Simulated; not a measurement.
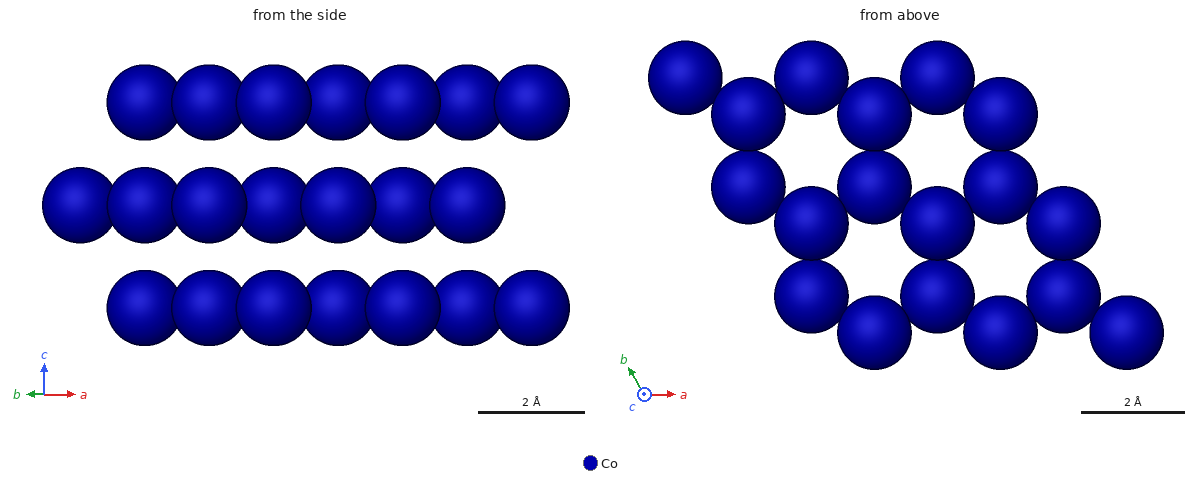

A spheres-only picture of a periodic sheet, seen from the side and from above. The surface normal points up in side views; the vacuum is left out. 3×3 cells are drawn in the plane, with atoms at the edges repeated.

The cell holds 3 Co. The slab was cut from bulk Co (P6_3/mmc).

Q: Estimate the thickness.

A: About 3.9 Å from the lowest to the highest atom.

Q: What is the order of the atomic planes, starting from the top?

A: Three planes: Co / Co / Co.

Q: Along which plane was the crystal cut?

A: (0 0 1).

Level of theory and settings: DFT PBEsol, scalar-relativistic, plane waves, PAW, plane-wave cutoff 420 eV, k-mesh 12×12×1, Gaussian smearing of 0.1 eV, collinear spins.

Q: What work functions does the calculation give?

A: 5.12 eV on both faces.

Provenance: a structure based on an entry of the Materials Project, from which, or from its relaxed cell, a slab was cut. The atoms were relaxed in a fixed cell with the program, DFT PBEsol, scalar-relativistic, plane waves, PAW, but for one held in place.

Cost: a run of the PBEsol relaxation behind this (3 atoms in its input) needed 3.4 min on one thread of Intel Xeon at 2.5 GHz (Skylake/Cascade Lake), with a peak memory of 0.44 GiB. The host was shared with other jobs. The program was a development build.
